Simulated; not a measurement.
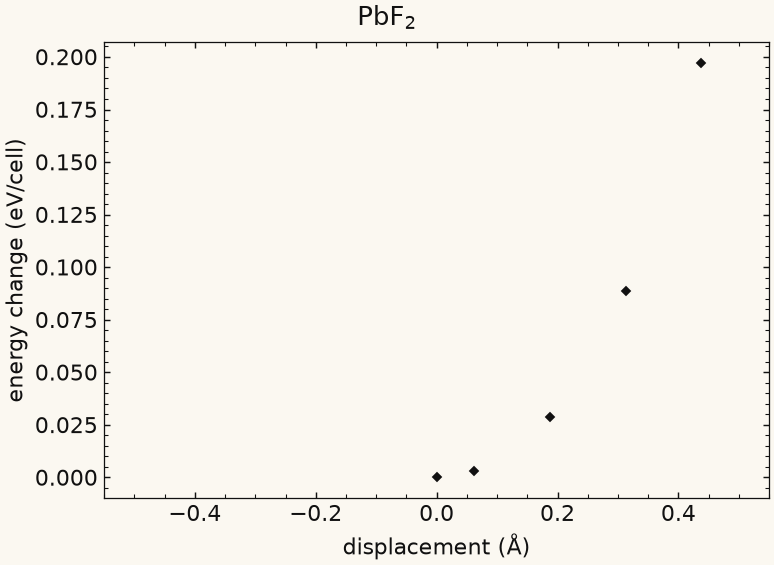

Plotted: energy change against displacement for PbF₂, space group Fm-3m (No. 225).

Starting cell:
```
CELL_PARAMETERS angstrom
0.00000 2.96985 2.96985
2.96985 0.00000 2.96985
2.96985 2.96985 0.00000
ATOMIC_POSITIONS crystal
Pb 0.00000 0.00000 0.00000
F 0.25000 0.25000 0.25000
F 0.75000 0.75000 0.75000
```

Computed with an electronic-structure code: all atoms of one element of a crystal moved along a line, all else fixed, by plane-wave density functional theory with PAW datasets, free energies less that of the undisturbed cell; scalar-relativistic. Level: PBE, no spin polarisation.

- wave cutoff: 420 eV
- k mesh: 8×8×8
- occupations: Gaussian
- smearing width: 0.05 eV
- k shift: (0, 0, 0) (mesh steps)
- start: as given
- moved element: F
- direction: (0, 0, −1) (Cartesian unit vector)

The points at displacement −0.375, −0.125, 0.25 and 0.5 follow from computed ones by symmetry.

The points at displacement −0.5000 Å, −0.3750 Å, −0.2500 Å, −0.1250 Å, 0.1250 Å, 0.2500 Å, 0.3750 Å and 0.5000 Å are left out of the plot. What values does the calculation give there?

```tsv
displacement (Å)	energy change (eV/cell)
-0.5000	0.2740
-0.3750	0.1359
-0.2500	0.0535
-0.1250	0.0122
0.1250	0.0122
0.2500	0.0535
0.3750	0.1359
0.5000	0.2740
```

Note: reference crystal is not relaxed.

Time and hardware: 9 of the runs behind this (PBE single point; inputs of 3 atoms) took 2.1 to 6.8 s of wall time each (median 4.8 s), on one thread of Arm Neoverse V1. Launch command: `dft run input.yaml --threads 1 --pin off --max-ram 2560MiB --backend cpu --events-out ev --progress --plain --runs-dir out`. The hosts were shared with other jobs. The program was a development build.
